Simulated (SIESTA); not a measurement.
## Energy of ZnF2 along an even scaling of the cell

System: ZnF2 (P4₂/mnm, 6 atoms in the cell).
Method: Kohn-Sham DFT of a periodic cell, PBEsol, PseudoDojo 0.4 standard, converted to PSML, no spin polarisation (SIESTA 5.4.2).

The 7 runs differ only in the geometry, by an even scaling of the cell at fixed fractional positions. The structure derives from an entry of the Crystallography Open Database.

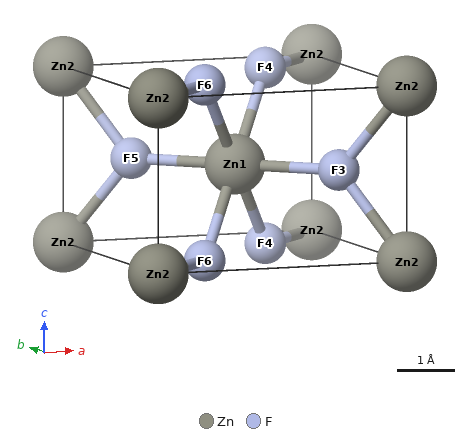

Figure 1. The structure of run 4 (ball-and-stick view of the cell of the calculation, seen slightly off an axis; atoms are numbered from 1 in the order of the input). An atom can appear more than once, as a periodic image.

**Input of run 4**
```
SystemName                      ZnF2
SystemLabel                     ZnF2
NumberOfSpecies                 2
NumberOfAtoms                   6
%block ChemicalSpeciesLabel
  1  30 Zn
  2   9 F
%endblock ChemicalSpeciesLabel

LatticeConstant                 1.0 Ang
%block LatticeVectors
     4.7048000000     0.0000000000     0.0000000000
     0.0000000000     4.7048000000     0.0000000000
     0.0000000000     0.0000000000     3.1338000000
%endblock LatticeVectors
AtomicCoordinatesFormat         Fractional
%block AtomicCoordinatesAndAtomicSpecies
     0.5000000000     0.5000000000     0.5000000000  1  Zn
     0.0000000000     0.0000000000     0.0000000000  1  Zn
     0.8024000000     0.1976000000     0.5000000000  2  F
     0.6976000000     0.6976000000     0.0000000000  2  F
     0.1976000000     0.8024000000     0.5000000000  2  F
     0.3024000000     0.3024000000     0.0000000000  2  F
%endblock AtomicCoordinatesAndAtomicSpecies

%block kgrid.MonkhorstPack
    4   0   0  0.0
    0   4   0  0.0
    0   0   7  0.0
%endblock kgrid.MonkhorstPack
XC.Functional                   GGA
XC.Authors                      PBEsol
PAO.BasisSize                   DZP
PAO.EnergyShift                 0.003 Ry
Mesh.Cutoff                     800 Ry
OccupationFunction              FD
ElectronicTemperature           0.05 eV
MaxSCFIterations                120
SCF.MustConverge                false
SCF.Mixer.Method                Pulay
SCF.Mixer.Weight                0.25
SCF.Mixer.History               8
SCF.DM.Tolerance                5.0e-05
SCF.H.Tolerance                 1.0e-03 eV
WriteForces                     true
Charge.Mulliken                 end
%block PAO.Basis
  Zn 5
  n=3 0 2
    2.276 0.000
  n=4 0 2
    6.317 0.000
  n=3 1 2
    2.537 0.000
  n=4 1 1
    6.317
  n=3 2 2
    4.164 0.000
%endblock PAO.Basis
```

Command:
```bash
siesta < ZnF2.fdf > ZnF2.out 2>&1
```

Lattice vectors (Å) and fractional positions of run 4:
```
   4.704800    0.000000    0.000000
   0.000000    4.704800    0.000000
   0.000000    0.000000    3.133800
Zn  0.500000  0.500000  0.500000
Zn  0.000000  0.000000  0.000000
F   0.802400  0.197600  0.500000
F   0.697600  0.697600  0.000000
F   0.197600  0.802400  0.500000
F   0.302400  0.302400  0.000000
```

Run 6 differs from it as follows:
```diff
-     4.7048000000     0.0000000000     0.0000000000
-     0.0000000000     4.7048000000     0.0000000000
-     0.0000000000     0.0000000000     3.1338000000
+     4.7667123631     0.0000000000     0.0000000000
+     0.0000000000     4.7667123631     0.0000000000
+     0.0000000000     0.0000000000     3.1750389397
```

**Results, with one run withheld**

| run | volume per atom (Å³) | free energy per atom, from the lowest run given (meV) | pressure (GPa) | gap on the mesh (eV) |
| --- | --- | --- | --- | --- |
| 1 | 10.868 | 19.74 | 8.99 | 3.99 |
| 2 | 11.099 | 8.86 | 6.11 | 3.95 |
| 3 | 11.330 | 2.26 | 3.02 | 3.90 |
| 4 | 11.561 | 0.00 | 0.31 | 3.86 |
| 5 | 11.792 | 1.12 | −1.85 | 3.82 |
| 6 | 12.024 | ? | ? | ? |
| 7 | 12.255 | 12.75 | −5.93 | 3.72 |

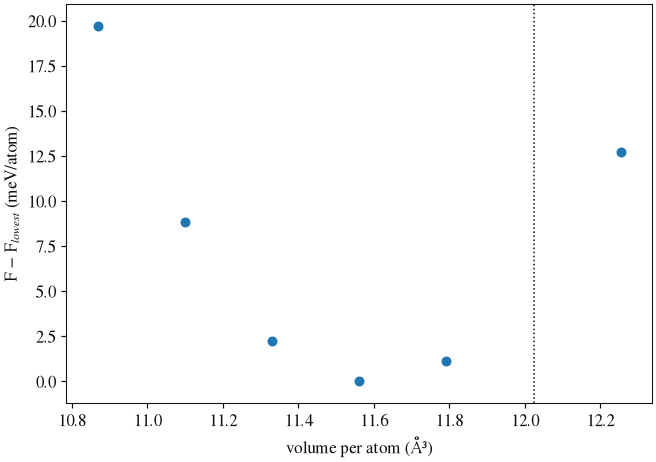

Figure 2. Free energy per atom of the runs given; the dotted line marks run 6.

Estimate the energy of run 6 from the others.

A cubic polynomial in V^(−2/3) (the Birch–Murnaghan form), fitted to the 6 runs given, misses them by at most 0.10 meV per atom. With x = V^(−2/3) − 0.19663 Å⁻², it reads F = 0.45303 + 759.55 x + 2.6432e+05 x² + 5.5838e+05 x³ (meV per atom). At run 6 it gives 5.52 meV per atom, and the run itself gives 5.43. The slope of the fit gives a pressure −dF/dV of −4.07 GPa there, and the run prints −4.11 GPa. The fit has its minimum at 11.596 Å³ per atom, where V d²F/dV² gives 123 GPa. Cell shape and fractional positions are held, so this is the stiffness under even scaling; the relaxed bulk modulus wasn't computed. The gap on the mesh goes, without turning, from 3.99 eV in run 1 to 3.72 eV in run 7; run 6 has 3.77 eV. These are gaps of this functional on this mesh, which can miss the band edges; they aren't the measured gap.

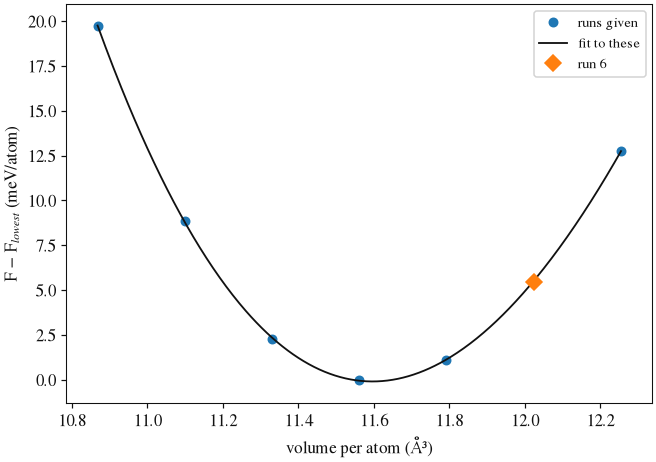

Figure 3. The fit and the withheld run.

**Some lines of the output (run 6)**
```
[...]
outcell: Cell volume (Ang**3)        :     72.1418
stepf: Fermi-Dirac step function
siesta: Etot    =    -14031.706759
siesta: FreeEng =    -14031.710830
        iscf     Eharris(eV)        E_KS(eV)     FreeEng(eV)     dDmax    Ef(eV) dHmax(eV)
siesta: E_KS(eV) =           -14045.2674
siesta: E_KS - E_eggbox =    -14045.2674
siesta: Etot    =    -14045.267373
siesta: FreeEng =    -14045.267373
siesta:         Fermi =      -4.479319
siesta: Cell volume =         72.141796 Ang**3
    Orbital volume contribution        =           1.907178 eV
```

Notes: Points of doubt noted for this run: mulliken charges of long orbitals; valence orbitals made in semicore potential. With a small basis of atomic orbitals these values can differ much from converged plane-wave results.

Run times: 7 timed runs behind this (PBEsol single point; inputs of 6 atoms) took 29 to 35 s of wall time each (median 30 s), on one thread of Intel Xeon 6975P-C (Granite Rapids). The hosts were shared with other jobs, which can slow a run.
